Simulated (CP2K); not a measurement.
## A series of single points on PbTe

System: PbTe (Pm-3m, 2 atoms in the cell).
Method: Kohn-Sham DFT of a periodic cell, PBE, GTH-PBE with UZH-TZVP basis, no spin polarisation (CP2K 2026.2).

The 6 runs differ only in the geometry, by an even scaling of the cell at fixed fractional positions. The structure derives from a Materials Project entry.

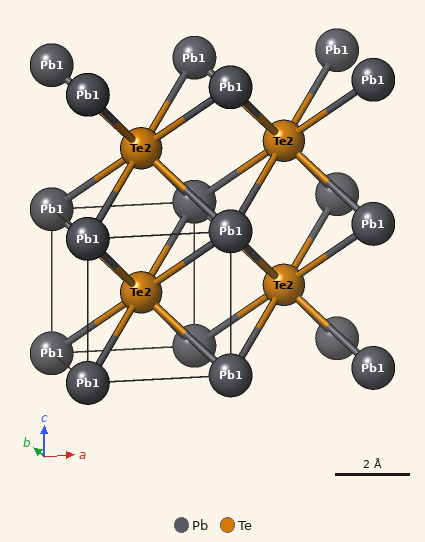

Figure 1. The structure of run 4 (ball-and-stick view of the cell of the calculation, repeated 2 × 1 × 2, seen slightly off an axis; atoms are numbered from 1 in the order of the input).

## Input of run 4
```
&GLOBAL
  PROJECT tepb_eos
  RUN_TYPE ENERGY_FORCE
  PRINT_LEVEL LOW
&END GLOBAL
&FORCE_EVAL
  METHOD QS
  STRESS_TENSOR ANALYTICAL
  &DFT
    BASIS_SET_FILE_NAME BASIS_MOLOPT_UZH
    POTENTIAL_FILE_NAME POTENTIAL_UZH
    WFN_RESTART_FILE_NAME previous-RESTART.kp
    &MGRID
      CUTOFF 450
      REL_CUTOFF 60
      NGRIDS 4
    &END MGRID
    &QS
      METHOD GPW
      EPS_DEFAULT 1.0E-10
    &END QS
    &KPOINTS
      SCHEME MONKHORST-PACK 7 7 7
      GAMMA_CENTERED T
      SYMMETRY T
      SYMMETRY_BACKEND SPGLIB
    &END KPOINTS
    &SCF
      SCF_GUESS RESTART
      EPS_SCF 1.0E-6
      MAX_SCF 100
      ADDED_MOS 10
      CHOLESKY OFF
      EPS_EIGVAL 1.0E-7
      &DIAGONALIZATION ON
        ALGORITHM STANDARD
      &END DIAGONALIZATION
      &MIXING ON
        METHOD BROYDEN_MIXING
        ALPHA 0.4
        BETA 1.5
        NBUFFER 8
      &END MIXING
      &SMEAR ON
        METHOD FERMI_DIRAC
        ELECTRONIC_TEMPERATURE [K] 580.226
      &END SMEAR
    &END SCF
    &XC
      &XC_FUNCTIONAL
        &GGA_X_PBE
        &END GGA_X_PBE
        &GGA_C_PBE
        &END GGA_C_PBE
      &END XC_FUNCTIONAL
    &END XC
    &PRINT
      &KPOINTS ON
      &END KPOINTS
      &MULLIKEN ON
      &END MULLIKEN
      &MO ON
        ENERGIES T
        OCCUPATION_NUMBERS T
        &EACH
          QS_SCF 0
        &END EACH
        ADD_LAST NUMERIC
      &END MO
    &END PRINT
  &END DFT
  &SUBSYS
    &CELL
      ABC 4.0287929844 4.0287929844 4.0287929844
      ALPHA_BETA_GAMMA 90.0000000000 90.0000000000 90.0000000000
      PERIODIC XYZ
    &END CELL
    &COORD
      Pb  0.0000000000 0.0000000000 0.0000000000
      Te  2.0143964922 2.0143964922 2.0143964922
    &END COORD
    &KIND Pb
      BASIS_SET TZVP-MOLOPT-PBE-GTH-q4
      POTENTIAL GTH-PBE-q4
    &END KIND
    &KIND Te
      BASIS_SET TZVP-MOLOPT-PBE-GTH-q6
      POTENTIAL GTH-PBE-q6
    &END KIND
    &PRINT
      &ATOMIC_COORDINATES ON
      &END ATOMIC_COORDINATES
      &CELL ON
      &END CELL
    &END PRINT
  &END SUBSYS
  &PRINT
    &FORCES ON
    &END FORCES
    &STRESS_TENSOR ON
    &END STRESS_TENSOR
  &END PRINT
&END FORCE_EVAL
```

Command:
```bash
OMP_NUM_THREADS=1 cp2k.psmp -i tepb_eos.inp -o tepb_eos.out
```

Lattice vectors (Å) and fractional positions of run 4:
```
   4.028793    0.000000    0.000000
   0.000000    4.028793    0.000000
   0.000000    0.000000    4.028793
Pb  0.000000  0.000000  0.000000
Te  0.500000  0.500000  0.500000
```

Run 5 differs from it as follows:
```diff
-      ABC 4.0287929844 4.0287929844 4.0287929844
+      ABC 4.0549547108 4.0549547108 4.0549547108
-      Te  2.0143964922 2.0143964922 2.0143964922
+      Te  2.0274773554 2.0274773554 2.0274773554
```

## Results, with one run withheld

| run | volume per atom (Å³) | free energy per atom, from the lowest run given (meV) | pressure (GPa) |
| --- | --- | --- | --- |
| 1 | 30.132 | 26.31 | 3.66 |
| 2 | 30.773 | 13.87 | 2.57 |
| 3 | 31.414 | 5.57 | 1.58 |
| 4 | 32.696 | 0.00 | −0.14 |
| 5 | 33.337 | ? | ? |
| 6 | 33.978 | 6.98 | −1.56 |

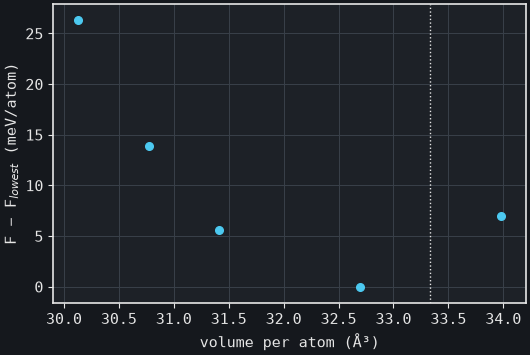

Figure 2. Free energy per atom of the runs given; the dotted line marks run 5.

Fit the runs given and predict run 5.

A cubic polynomial in V^(−2/3) (the Birch–Murnaghan form), fitted to the 5 runs given, misses them by at most 0.01 meV per atom. With x = V^(−2/3) − 0.09973 Å⁻², it reads F = 2.7537 + 3278.4 x + 9.5657e+05 x² − 1.1787e+06 x³ (meV per atom). At run 5 it gives 2.06 meV per atom, and the run itself gives 2.07. The slope of the fit gives a pressure −dF/dV of −0.88 GPa there, and the run prints −0.88 GPa. The fit has its minimum at 32.585 Å³ per atom, where V d²F/dV² gives 40.4 GPa: the bulk modulus at this level, since symmetry fixes the shape and the positions.

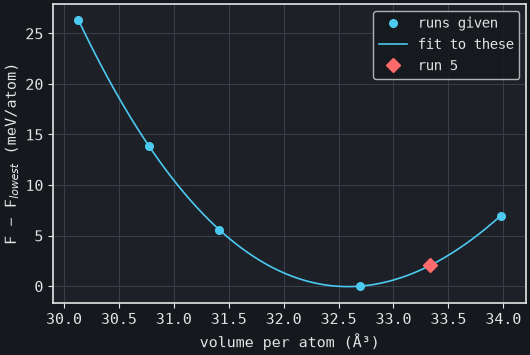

Figure 3. The fit and the withheld run.

## Some lines of the output (run 5)
```
[...]
 CELL| Volume [angstrom^3]:                                            66.674232
 CELL_REF| Volume [angstrom^3]:                                        66.674232
                        Smear method:                                FERMI_DIRAC
  Step     Update method      Time    Convergence         Total energy    Change
  Fermi energy:                                                 0.15133455533356
  Total energy:                                               -11.71396090975721
  Total energy (extrapolated to T->0):                        -11.71373315941241
 MO| E(Fermi):            0.151335 a.u.          4.118023 eV
 MO| Band gap:            0.073083 a.u.          1.988694 eV
 MO| Band gap:            0.078612 a.u.          2.139133 eV
 MO| Band gap:            0.126031 a.u.          3.429465 eV
```

Notes: Spin–orbit coupling is left out, which matters for Pb.

Timing: 6 timed runs behind this (PBE single point; inputs of 2 atoms) needed 5.4 to 8.8 s of wall time each (median 7.5 s), on one thread of Arm Neoverse V2. The hosts were shared with other jobs.
